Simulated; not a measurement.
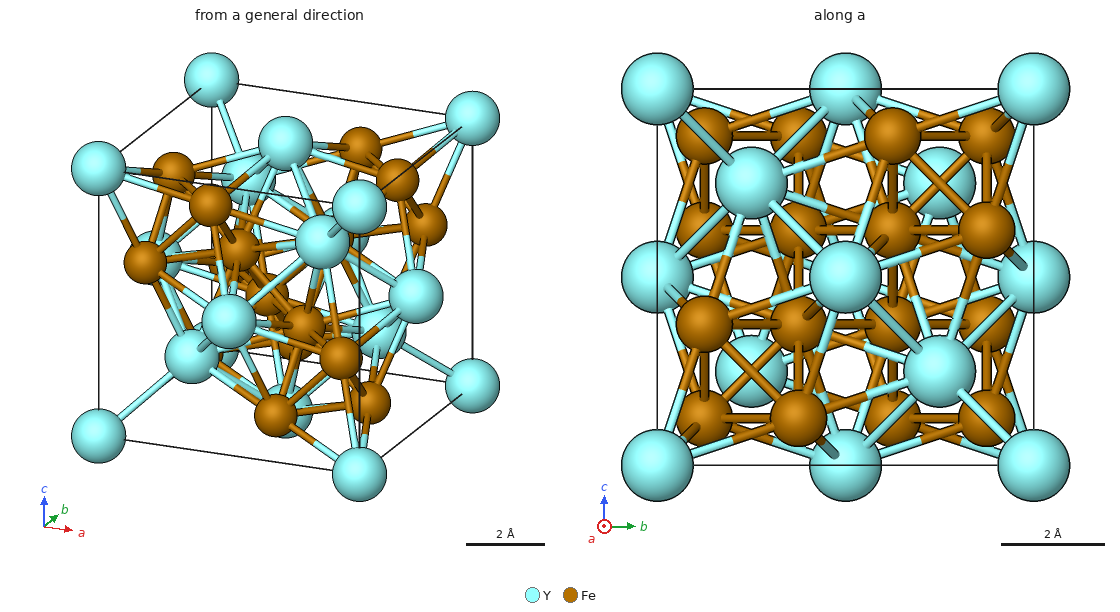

Crystal structure, ball-and-stick style, seen from a general direction and along the a axis. One conventional unit cell is framed, with atoms on its boundary repeated.

The composition is YFe2.

Question: Which known structure type is this?

Answer: Cubic Laves phase (C15, MgCu₂ type).

Question: What is the coordination of Fe?

Answer: Six Y and six Fe (about 3.0 Å to Y, 2.6 Å to Fe).

Question: What extended units do the bonds make?

Answer: The bonds build a three-dimensional framework.

Its origin is a structure listed in the Materials Project. Earlier steps of the study, as a rule a relaxation of our own, may have changed the cell and positions, so they can lie some per cent off the listed ones. An electronic-structure calculation with the program was run on it.

Timing: the run behind this (6 atoms in its input) needed 85 s on one thread of Intel Xeon Platinum 8581C (Emerald Rapids), with a peak memory of 0.84 GiB. The host was shared, and the program was a development build.
